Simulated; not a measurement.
Band-structure calculation of LuF$_{3}$ (part 1 of 2)

System: LuF$_{3}$ (slab, 12 atoms in the cell).
Method: DFT PBE, scalar-relativistic, plane waves, PAW, no spin polarisation.

The structure derives from a Materials Project entry. It belongs to a series of runs on one base structure; here: bands of the relaxed slab.

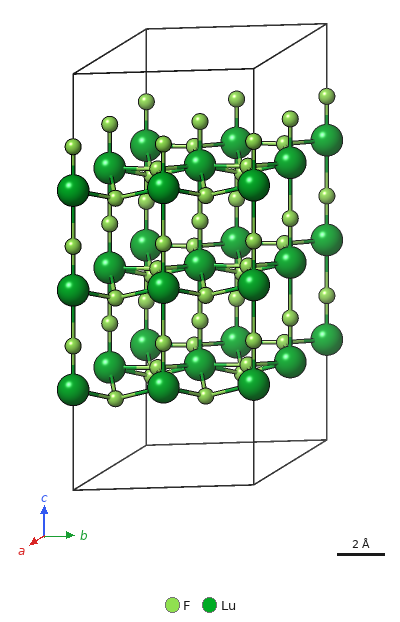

Fig. 1: The structure as given in the input (ball-and-stick view of the 2 × 2 repeat of the cell, with the vacuum cut short, seen slightly off an axis).

Input
```yaml
crystal:
  lattice:
    - [3.9259899306, 0.0, 0.0]
    - [-1.9629949653, 3.4000070149, 0.0]
    - [0.0, 0.0, 26.2262624663]
  atoms:
    - { symbol: F, position: [0.6666666667, 0.3333333333, 0.2739891489] }
    - { symbol: Lu, position: [0.0, 0.0, 0.3035780235] }
    - { symbol: F, position: [0.3333333333, 0.6666666667, 0.3129943815] }
    - { symbol: F, position: [0.0, 0.0, 0.3786424959] }
    - { symbol: F, position: [0.6666666667, 0.3333333333, 0.4464662584] }
    - { symbol: Lu, position: [0.0, 0.0, 0.4741134095] }
    - { symbol: F, position: [0.3333333333, 0.6666666667, 0.4823530343] }
    - { symbol: F, position: [0.0, 0.0, 0.5493477095] }
    - { symbol: F, position: [0.6666666667, 0.3333333333, 0.6173715167] }
    - { symbol: Lu, position: [0.0, 0.0, 0.6449191113] }
    - { symbol: F, position: [0.3333333333, 0.6666666667, 0.653267656] }
    - { symbol: F, position: [0.0, 0.0, 0.7199202286] }
basis:
  ecutwfc: 420
kpoints:
  mp_grid: { grid: [9, 9, 1] }
  band_path:
    path:
      - [0.5, 0, 0]
      - [0, 0, 0]
      - [0.3333333333333, 0.3333333333333, 0]
      - [0.5, 0, 0]
    npoints: 12
hamiltonian:
  xc: pbe
scf:
  occupations: { method: gaussian, width: 0.05 }
  n_extra_bands: 45
output:
  forces: true
  eigenvalues: true
  hubbard: { sites: [{ species: Lu, l: f }] }
  populations: true
  fatbands: true
efield:
  axis: 3
  dipole_correction: true
  ramp_width: 0.04
```

Hardware: 2 threads of Arm Neoverse V1, 24 GiB of memory available, shared host.

Run as:
```bash
dft run input.yaml --threads 2 --pin off --max-ram 5632MiB --backend cpu --events-out ev --progress --plain --runs-dir out
```

Output
```
Lu: projections on atomic orbitals take those of the free atom [Kr 4d10] 4f14 5s2 5p6 5d1 6s2, of charge +0.00 (hamiltonian.pseudopotentials.projection_atoms); the dataset's partial waves leave at most 5.1e-5 of an orbital's norm unspanned inside its sphere
scf.n_extra_bands = 45 over 69 filled bands (N_el = 138.0): the run solves 114 bands
Engine: dft, aarch64-unknown-linux-gnu
Pseudopotentials: kind: paw
Pseudopotential: F, paw, valence charge 7, recommended cutoff 420 eV (normal), F.paw
Pseudopotential: Lu, paw, valence charge 25, recommended cutoff 420 eV (normal), Lu.paw
Functional definition: PBE
  parameter kappa = 0.804
  parameter beta = 0.06672455060314922
  exchange = pbe_x(kappa = kappa, mu = beta*pi^2/3)
  correlation = pbe_c(beta = beta)
Crystal: 12 atoms, lattice volume = 350.078 Å³
Basis set: ecut = 420 eV, 6903 PW (Γ), exchange–correlation on 54×54×360 points (8 copies of the dense FFT grid, shifted against one another)
Bands: 114, of which v1, the nominal top of the filled ones, is band 69 counted from 1 (68 counted from 0)
Symmetry: 6 space group operations
Space group: P3m1 (ITA 156), of the structure as read, at distance tolerance 7.0e-5 Å
k-points: 12 of 81 (time reversal used)
Non-local potential: F, projectors of the file, l = 0: 2, l = 1: 2, l = 2: 1
Non-local potential: Lu, projectors of the file, l = 0: 3, l = 1: 2, l = 2: 2, l = 3: 3
PAW form: soft (Blöchl's): semilocal exchange-correlation on the pseudo side does not see the compensation charge
PAW one-centre angular grid: F, 110 points (default); XC on 64 Gauss nodes
PAW one-centre angular grid: Lu, 590 points (default); XC on 64 Gauss nodes
Initial density: superposition of atomic densities (neutral atoms: chi_scale 0, normalization atom), corrected by the library's trained network
Initial wavefunctions: pseudopotential atomic-orbital guess
Functional: x = pbe(κ = 0.804, μ = 0.2195149727645171), c = pbe(β = 0.06672455060314922)
SCF iter   1: F=—  HF=-51492.600930 eV  |F-HF|=—  |Δ(HF+E_count)|=         —  Δρ=5.62e-3  dr2=1.69e0  ethr=1.77e-3  p=-0.434 e·Å  D=-2.25e-1 V/Å  ΔV_dip=5.89 eV  dr2_dipole=1.59e0  V_vac-E_F(+/−)=9.37/3.48 eV  ⟨swp⟩=6.2  Hψ=6856  notcnv=0  defer=305
efield: sawtooth ramp at fractional position 0.9770 (placed from the atoms, in the widest stretch of the axis that holds none; the zero of the levels goes with the place), width 0.0400; the density the first Hamiltonian is built on has a dipole p = -0.434 e·Å; the dipole correction subtracts the counter field D = -2.25e-1 V/Å, which shifts the + side's vacuum level by +5.89 eV against the − side's; the planar-averaged density in the ramp window peaks in size at 2.7e-5 e/Å³
preconditioner: auto → Resta (q_TF=auto, 2.336 Å⁻¹)  ε∞=2.3  [insulator: Δε(μ)=2.199 eV  Ē_g=19.671 eV  σ=0.050 eV  W_gap=1.00  n_scr=84 (ndim 8)  ℏωp=22.8 eV  f_vac=0.555  D(μ)=0.00/eV (n_scr^D=0)  ε∞_Penn≈2.3  vacuum switching on, ρ_ref=2.8e-2 e/Å³]
SCF iter   2: F=—  HF=-51515.437871 eV  |F-HF|=—  |Δ(HF+E_count)|=    2.28e1  Δρ=2.59e-1  dr2=2.66e3  ethr=1.22e-3  p=-1.111 e·Å  D=-5.74e-1 V/Å  ΔV_dip=15.06 eV  dr2_dipole=2.42e3  V_vac-E_F(+/−)=12.81/-2.25 eV  ⟨swp⟩=3.1  Hψ=2301  notcnv=0  defer=441  recentre
preconditioner: auto → LDOS  [metal: Δε(μ)=0.021 eV  Ē_g=18.892 eV  σ=0.050 eV  W_gap=0.22  n_scr=84 (ndim 8)  ℏωp=22.8 eV  f_vac=0.556  D(μ)=26.21/eV (n_scr^D=282)  β→1.0]
SCF iter   3: F=—  HF=-51492.554604 eV  |F-HF|=—  |Δ(HF+E_count)|=    2.29e1  Δρ=5.29e-3  dr2=1.60e0  ethr=1.22e-3  p=-0.458 e·Å  D=-2.37e-1 V/Å  ΔV_dip=6.20 eV  dr2_dipole=1.50e0  V_vac-E_F(+/−)=9.62/3.41 eV  ⟨swp⟩=3.0  Hψ=1863  notcnv=0  defer=409
SCF iter   4: F=—  HF=-51492.513538 eV  |F-HF|=—  |Δ(HF+E_count)|=   4.11e-2  Δρ=5.45e-3  dr2=1.58e0  ethr=1.16e-3  p=-0.479 e·Å  D=-2.48e-1 V/Å  ΔV_dip=6.50 eV  dr2_dipole=1.46e0  V_vac-E_F(+/−)=9.81/3.31 eV  ⟨swp⟩=1.8  Hψ=1600  notcnv=0  defer=419
SCF iter   5: F=—  HF=-51492.434241 eV  |F-HF|=—  |Δ(HF+E_count)|=   7.93e-2  Δρ=5.33e-3  dr2=1.48e0  ethr=1.14e-3  p=-0.515 e·Å  D=-2.66e-1 V/Å  ΔV_dip=6.98 eV  dr2_dipole=1.37e0  V_vac-E_F(+/−)=10.11/3.12 eV  ⟨swp⟩=1.6  Hψ=1591  notcnv=0  defer=437
SCF iter   6: F=—  HF=-51492.271236 eV  |F-HF|=—  |Δ(HF+E_count)|=   1.63e-1  Δρ=5.28e-3  dr2=1.31e0  ethr=1.08e-3  p=-0.590 e·Å  D=-3.05e-1 V/Å  ΔV_dip=8.00 eV  dr2_dipole=1.19e0  V_vac-E_F(+/−)=10.70/2.70 eV  ⟨swp⟩=2.0  Hψ=1136  notcnv=0  defer=438
SCF iter   7: F=—  HF=-51492.165908 eV  |F-HF|=—  |Δ(HF+E_count)|=   1.05e-1  Δρ=3.39e-3  dr2=3.38e-1  ethr=9.48e-4  p=-0.643 e·Å  D=-3.32e-1 V/Å  ΔV_dip=8.72 eV  dr2_dipole=2.33e-1  V_vac-E_F(+/−)=11.00/2.27 eV  ⟨swp⟩=2.1  Hψ=1836  notcnv=0  defer=480
SCF iter   8: F=—  HF=-51492.181434 eV  |F-HF|=—  |Δ(HF+E_count)|=   1.55e-2  Δρ=4.49e-3  dr2=8.74e-1  ethr=2.45e-4  p=-0.632 e·Å  D=-3.27e-1 V/Å  ΔV_dip=8.57 eV  dr2_dipole=7.72e-1  V_vac-E_F(+/−)=10.96/2.39 eV  ⟨swp⟩=2.0  Hψ=1072  notcnv=0  defer=482  recentre
SCF iter   9: F=—  HF=-51492.162134 eV  |F-HF|=—  |Δ(HF+E_count)|=   1.93e-2  Δρ=4.20e-3  dr2=1.02e-1  ethr=2.45e-4  p=-0.657 e·Å  D=-3.40e-1 V/Å  ΔV_dip=8.91 eV  dr2_dipole=1.06e-2  V_vac-E_F(+/−)=11.01/2.09 eV  ⟨swp⟩=2.0  Hψ=1009  notcnv=0  defer=482
SCF iter  10: F=—  HF=-51492.155480 eV  |F-HF|=—  |Δ(HF+E_count)|=   6.65e-3  Δρ=4.01e-3  dr2=8.76e-2  ethr=7.37e-5  p=-0.661 e·Å  D=-3.41e-1 V/Å  ΔV_dip=8.95 eV  dr2_dipole=1.41e-2  V_vac-E_F(+/−)=10.99/2.03 eV  ⟨swp⟩=1.9  Hψ=1828  notcnv=0  defer=480
SCF iter  11: F=—  HF=-51492.159392 eV  |F-HF|=—  |Δ(HF+E_count)|=   3.91e-3  Δρ=8.72e-3  dr2=1.19e0  ethr=6.35e-5  p=-0.665 e·Å  D=-3.44e-1 V/Å  ΔV_dip=9.02 eV  dr2_dipole=1.13e0  V_vac-E_F(+/−)=10.98/1.95 eV  ⟨swp⟩=2.0  Hψ=1159  notcnv=0  defer=480  recentre
SCF iter  12: F=—  HF=-51492.155455 eV  |F-HF|=—  |Δ(HF+E_count)|=   3.94e-3  Δρ=8.05e-3  dr2=9.36e-1  ethr=6.35e-5  p=-0.665 e·Å  D=-3.44e-1 V/Å  ΔV_dip=9.01 eV  dr2_dipole=8.82e-1  V_vac-E_F(+/−)=10.98/1.96 eV  ⟨swp⟩=1.8  Hψ=1610  notcnv=0  defer=480
SCF iter  13: F=—  HF=-51492.164428 eV  |F-HF|=—  |Δ(HF+E_count)|=   8.97e-3  Δρ=1.02e-2  dr2=1.89e0  ethr=6.35e-5  p=-0.663 e·Å  D=-3.43e-1 V/Å  ΔV_dip=8.99 eV  dr2_dipole=1.80e0  V_vac-E_F(+/−)=10.98/1.99 eV  ⟨swp⟩=2.2  Hψ=1026  notcnv=0  defer=480
SCF iter  14: F=—  HF=-51492.185704 eV  |F-HF|=—  |Δ(HF+E_count)|=   2.13e-2  Δρ=4.94e-3  dr2=1.13e0  ethr=6.35e-5  p=-0.596 e·Å  D=-3.08e-1 V/Å  ΔV_dip=8.08 eV  dr2_dipole=1.13e0  V_vac-E_F(+/−)=10.88/2.80 eV  ⟨swp⟩=2.2  Hψ=1713  notcnv=0  defer=482
SCF iter  15: F=—  HF=-51492.149088 eV  |F-HF|=—  |Δ(HF+E_count)|=   3.66e-2  Δρ=4.25e-3  dr2=7.86e-1  ethr=6.35e-5  p=-0.606 e·Å  D=-3.13e-1 V/Å  ΔV_dip=8.22 eV  dr2_dipole=7.99e-1  V_vac-E_F(+/−)=10.94/2.73 eV  ⟨swp⟩=1.9  Hψ=993  notcnv=0  defer=482
SCF iter  16: F=—  HF=-51492.138023 eV  |F-HF|=—  |Δ(HF+E_count)|=   1.11e-2  Δρ=3.80e-3  dr2=3.16e-1  ethr=6.35e-5  p=-0.643 e·Å  D=-3.32e-1 V/Å  ΔV_dip=8.72 eV  dr2_dipole=2.87e-1  V_vac-E_F(+/−)=11.01/2.30 eV  ⟨swp⟩=2.0  Hψ=1761  notcnv=0  defer=479
SCF iter  17: F=—  HF=-51492.136508 eV  |F-HF|=—  |Δ(HF+E_count)|=   1.51e-3  Δρ=2.67e-3  dr2=1.52e-1  ethr=6.35e-5  p=-0.642 e·Å  D=-3.32e-1 V/Å  ΔV_dip=8.70 eV  dr2_dipole=1.33e-1  V_vac-E_F(+/−)=11.02/2.32 eV  ⟨swp⟩=1.8  Hψ=1090  notcnv=0  defer=479
SCF iter  18: F=—  HF=-51492.134352 eV  |F-HF|=—  |Δ(HF+E_count)|=   2.16e-3  Δρ=7.33e-4  dr2=8.30e-3  ethr=6.35e-5  p=-0.638 e·Å  D=-3.30e-1 V/Å  ΔV_dip=8.65 eV  dr2_dipole=5.10e-3  V_vac-E_F(+/−)=11.01/2.36 eV  ⟨swp⟩=2.0  Hψ=996  notcnv=0  defer=479
SCF iter  19: F=—  HF=-51492.134018 eV  |F-HF|=—  |Δ(HF+E_count)|=   3.34e-4  Δρ=5.14e-4  dr2=4.61e-3  ethr=6.02e-6  p=-0.641 e·Å  D=-3.31e-1 V/Å  ΔV_dip=8.69 eV  dr2_dipole=3.55e-3  V_vac-E_F(+/−)=11.02/2.32 eV  ⟨swp⟩=1.8  Hψ=1916  notcnv=0  defer=479
SCF iter  20: F=—  HF=-51492.133545 eV  |F-HF|=—  |Δ(HF+E_count)|=   4.74e-4  Δρ=3.75e-4  dr2=3.19e-3  ethr=3.34e-6  p=-0.641 e·Å  D=-3.31e-1 V/Å  ΔV_dip=8.69 eV  dr2_dipole=2.97e-3  V_vac-E_F(+/−)=11.02/2.32 eV  ⟨swp⟩=1.6  Hψ=1026  notcnv=0  defer=479
SCF iter  21: F=—  HF=-51492.133436 eV  |F-HF|=—  |Δ(HF+E_count)|=   1.09e-4  Δρ=3.29e-4  dr2=2.86e-3  ethr=2.31e-6  p=-0.641 e·Å  D=-3.31e-1 V/Å  ΔV_dip=8.68 eV  dr2_dipole=2.77e-3  V_vac-E_F(+/−)=11.02/2.33 eV  ⟨swp⟩=1.1  Hψ=890  notcnv=0  defer=479
SCF iter  22: F=—  HF=-51492.133262 eV  |F-HF|=—  |Δ(HF+E_count)|=   1.74e-4  Δρ=3.00e-4  dr2=2.54e-3  ethr=2.07e-6  p=-0.639 e·Å  D=-3.30e-1 V/Å  ΔV_dip=8.66 eV  dr2_dipole=2.50e-3  V_vac-E_F(+/−)=11.02/2.35 eV  ⟨swp⟩=1.1  Hψ=890  notcnv=0  defer=479
SCF iter  23: F=—  HF=-51492.133124 eV  |F-HF|=—  |Δ(HF+E_count)|=   1.38e-4  Δρ=2.91e-4  dr2=2.27e-3  ethr=1.84e-6  p=-0.638 e·Å  D=-3.30e-1 V/Å  ΔV_dip=8.65 eV  dr2_dipole=2.24e-3  V_vac-E_F(+/−)=11.02/2.37 eV  ⟨swp⟩=1.0  Hψ=889  notcnv=0  defer=479
SCF iter  24: F=—  HF=-51492.132896 eV  |F-HF|=—  |Δ(HF+E_count)|=   2.28e-4  Δρ=2.28e-4  dr2=1.19e-3  ethr=1.65e-6  p=-0.635 e·Å  D=-3.28e-1 V/Å  ΔV_dip=8.61 eV  dr2_dipole=1.19e-3  V_vac-E_F(+/−)=11.01/2.40 eV  ⟨swp⟩=1.0  Hψ=889  notcnv=0  defer=479
SCF iter  25: F=—  HF=-51492.132880 eV  |F-HF|=—  |Δ(HF+E_count)|=   1.60e-5  Δρ=2.76e-4  dr2=2.49e-3  ethr=8.66e-7  p=-0.632 e·Å  D=-3.27e-1 V/Å  ΔV_dip=8.57 eV  dr2_dipole=2.36e-3  V_vac-E_F(+/−)=11.01/2.44 eV  ⟨swp⟩=1.2  Hψ=891  notcnv=0  defer=479
SCF iter  26: F=—  HF=-51492.132919 eV  |F-HF|=—  |Δ(HF+E_count)|=   3.95e-5  Δρ=2.22e-4  dr2=1.24e-3  ethr=8.66e-7  p=-0.635 e·Å  D=-3.28e-1 V/Å  ΔV_dip=8.61 eV  dr2_dipole=1.24e-3  V_vac-E_F(+/−)=11.02/2.40 eV  ⟨swp⟩=1.0  Hψ=889  notcnv=0  defer=479
SCF iter  27: F=—  HF=-51492.132841 eV  |F-HF|=—  |Δ(HF+E_count)|=   7.82e-5  Δρ=8.34e-5  dr2=1.75e-4  ethr=8.66e-7  p=-0.633 e·Å  D=-3.27e-1 V/Å  ΔV_dip=8.58 eV  dr2_dipole=1.64e-4  V_vac-E_F(+/−)=11.01/2.44 eV  ⟨swp⟩=1.2  Hψ=891  notcnv=0  defer=479
SCF iter  28: F=—  HF=-51492.132849 eV  |F-HF|=—  |Δ(HF+E_count)|=   7.88e-6  Δρ=6.18e-5  dr2=6.95e-5  ethr=1.27e-7  p=-0.633 e·Å  D=-3.27e-1 V/Å  ΔV_dip=8.58 eV  dr2_dipole=5.93e-5  V_vac-E_F(+/−)=11.01/2.43 eV  ⟨swp⟩=1.2  Hψ=892  notcnv=0  defer=479
SCF iter  29: F=—  HF=-51492.133367 eV  |F-HF|=—  |Δ(HF+E_count)|=   5.18e-4  Δρ=6.24e-5  dr2=8.03e-5  ethr=5.03e-8  p=-0.633 e·Å  D=-3.27e-1 V/Å  ΔV_dip=8.58 eV  dr2_dipole=7.36e-5  V_vac-E_F(+/−)=11.01/2.43 eV  ⟨swp⟩=2.0  Hψ=1654  notcnv=0  defer=479
SCF iter  30: F=—  HF=-51492.133365 eV  |F-HF|=—  |Δ(HF+E_count)|=   1.74e-6  Δρ=3.99e-5  dr2=2.84e-5  ethr=5.03e-8  p=-0.633 e·Å  D=-3.27e-1 V/Å  ΔV_dip=8.58 eV  dr2_dipole=2.50e-5  V_vac-E_F(+/−)=11.01/2.43 eV  ⟨swp⟩=1.2  Hψ=891  notcnv=0  defer=479
SCF iter  31: F=—  HF=-51492.133367 eV  |F-HF|=—  |Δ(HF+E_count)|=   1.30e-6  Δρ=4.22e-5  dr2=5.16e-5  ethr=2.06e-8  p=-0.633 e·Å  D=-3.27e-1 V/Å  ΔV_dip=8.58 eV  dr2_dipole=5.09e-5  V_vac-E_F(+/−)=11.01/2.44 eV  ⟨swp⟩=1.8  Hψ=1033  notcnv=0  defer=479
SCF iter  32: F=—  HF=-51492.133365 eV  |F-HF|=—  |Δ(HF+E_count)|=   1.24e-6  Δρ=1.96e-5  dr2=1.07e-5  ethr=2.06e-8  p=-0.633 e·Å  D=-3.27e-1 V/Å  ΔV_dip=8.58 eV  dr2_dipole=1.07e-5  V_vac-E_F(+/−)=11.01/2.44 eV  ⟨swp⟩=1.8  Hψ=1181  notcnv=0  defer=479
SCF iter  33: F=—  HF=-51492.133365 eV  |F-HF|=—  |Δ(HF+E_count)|=   4.26e-7  Δρ=6.23e-6  dr2=1.12e-7  ethr=7.75e-9  p=-0.633 e·Å  D=-3.27e-1 V/Å  ΔV_dip=8.58 eV  dr2_dipole=1.10e-14  V_vac-E_F(+/−)=11.01/2.43 eV  ⟨swp⟩=1.6  Hψ=1224  notcnv=0  defer=479
SCF iter  34: F=-51492.133365 eV  HF=-51492.133365 eV  |F-HF|=1.08e-8  |Δ(HF+E_count)|=   1.23e-7  Δρ=3.63e-6  dr2=3.95e-8  ethr=7.25e-11  p=-0.633 e·Å  D=-3.27e-1 V/Å  ΔV_dip=8.58 eV  dr2_dipole=1.19e-8  V_vac-E_F(+/−)=11.01/2.43 eV  ⟨swp⟩=20.9  Hψ=13141  notcnv=0
WARN: efield: at this solve's end the planar-averaged density reaches 1.67e-5 e/Å³ inside the ramp window [0.9388, 0.0551] (bound 1e-5 e/Å³); the window's nearer edge stands 5.74 Å from this solve's nearest atom along the axis. Its work functions, free energy, forces, stress, dipole, levels and responses can be off, and this figure does not tell by how much. A short vacuum, a low `basis.ecutwfc` or `basis.ecutrho_ratio` and negative occupations (`scf.occupations.method`) can put density there. See the manual's quickstart, § The vacuum guard
SCF 1 converged in 34 iterations: F = -51492.133365 eV  dr2 = 3.95e-8
  greatest PAW one-centre occupation: 0.998 electrons in one spin orbital (limit 2), on the Lu atom at site 9 (counted from 0), in its partial waves of l = 0
```

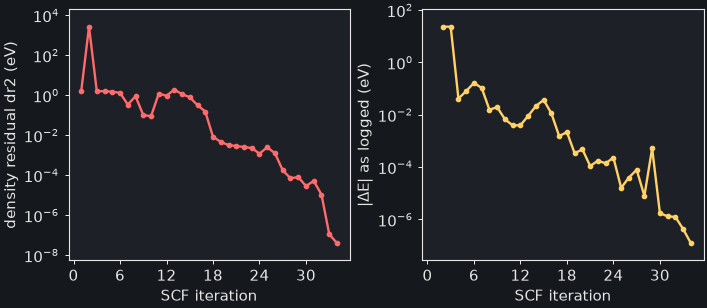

Fig. 2: Convergence of the self-consistent field: density residual dr2 and size of the energy change against the SCF iteration. The residual falls unevenly and jumps up by a factor of two or more 5 times on the way down.

Run time: the PBE single point behind this (12 atoms in its input) took 3.9 min (wall time) on 2 threads of Arm Neoverse V1. The machine was shared, and the program was a development build.
